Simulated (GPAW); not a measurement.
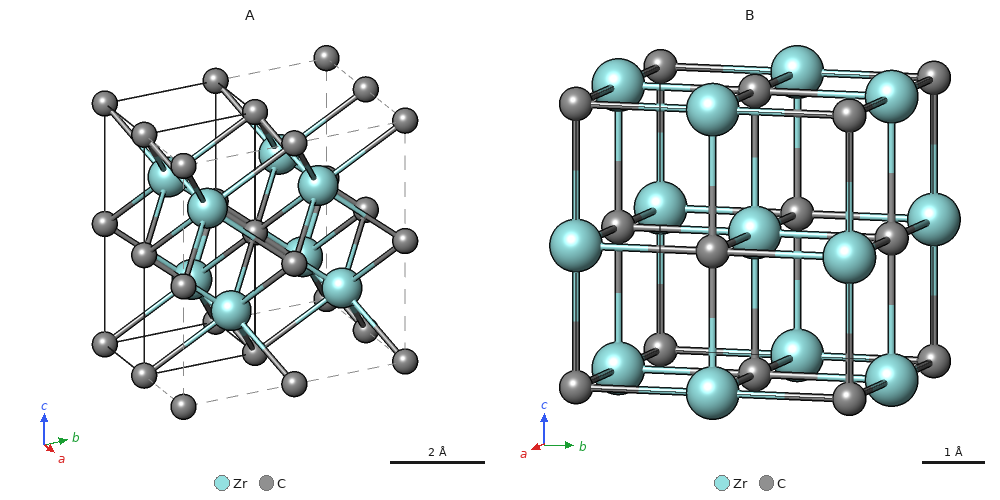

Two structures of ZrC, each relaxed (cell and atoms) at zero pressure; conventional cells in solid outline, small ones repeated, each panel with its own scale. Alike in all runs: GPAW 26.7.0; functional PBEsol; potentials PAW data sets generated in the run's folder for this functional; cutoff 800 eV; occupations fermi-dirac, width 0.05 eV; no spin polarisation; no spin-orbit coupling.

Question: Name the structure in each panel.

Answer: A: anti-NiAs type, P6₃/mmc; B: rock salt (NaCl type), Fm-3m.

Question: Rank them by energy, lowest first.

Answer: B, then A (+158 meV/atom), static energies at zero smearing.

Question: Collect the results in a table.

Answer:
| panel | space group | E − E(lowest) (meV/atom) | volume (Å³/atom) |
| --- | --- | --- | --- |
| B | Fm-3m | 0 | 12.7 |
| A | P6₃/mmc | 158 | 12.7 |

The starts are database entries or structure types tried for this composition, and the most stable form need not be among them.

Caveat: the grids may change between steps.

Run times: of two timed runs behind this (PBEsol cell relaxation; inputs of 2 to 4 atoms), the shorter needed 74 s of wall time and the longer 2.2 min, on one thread of Intel Xeon 6975P-C (Granite Rapids) or Intel Xeon Platinum 8488C (Sapphire Rapids). The hosts were shared, so the times are rough.
